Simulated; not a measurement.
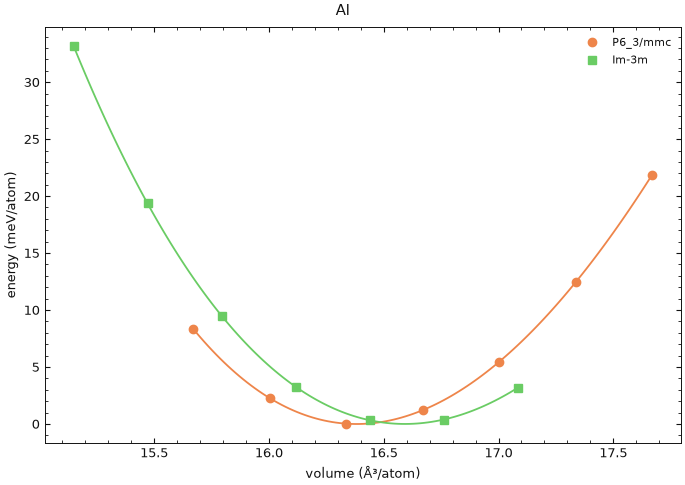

The figure shows the energy against volume, with one curve for each structure, for Al. Each energy curve has its own zero, so the curves don't rank the structures.

Calculation: all-electron LAPW DFT, no spin polarisation; energies at scaled volumes of the given cell, shape and fractions fixed, counted from the fit's minimum, third-order Birch-Murnaghan fit. Level: PBEsol.

- occupations: Fermi–Dirac
- smearing width: 0.05 eV
- potentials: all electron LAPW, scalar relativistic

Settings that differ: P6_3/mmc: k mesh 11×11×6; Im-3m: k mesh 12×12×12.

Give the values behind the plot as a table.

P6_3/mmc:
```
volume (Å³/atom)  energy (meV/atom)
           15.67               8.37
           16.00               2.29
           16.34               0.03
           16.67               1.20
           17.00               5.45
           17.34              12.46
           17.67              21.87
```

Im-3m:
```
volume (Å³/atom)  energy (meV/atom)
           15.15              33.19
           15.47              19.36
           15.79               9.51
           16.12               3.27
           16.44               0.33
           16.76               0.38
           17.08               3.16
```

Keep in mind: the atomic fractions, and in a volume scan the shape, are frozen while scaling, which makes layered, chain and framework solids too stiff.

Cost: of two timed runs behind this (PBEsol equation of state), the shorter took 13 s of wall time and the longer 28 s, on one thread of AMD EPYC 7R43 (Zen 3) or Intel Xeon at 2.7 GHz. The hosts were shared with other jobs. The program was a development build.
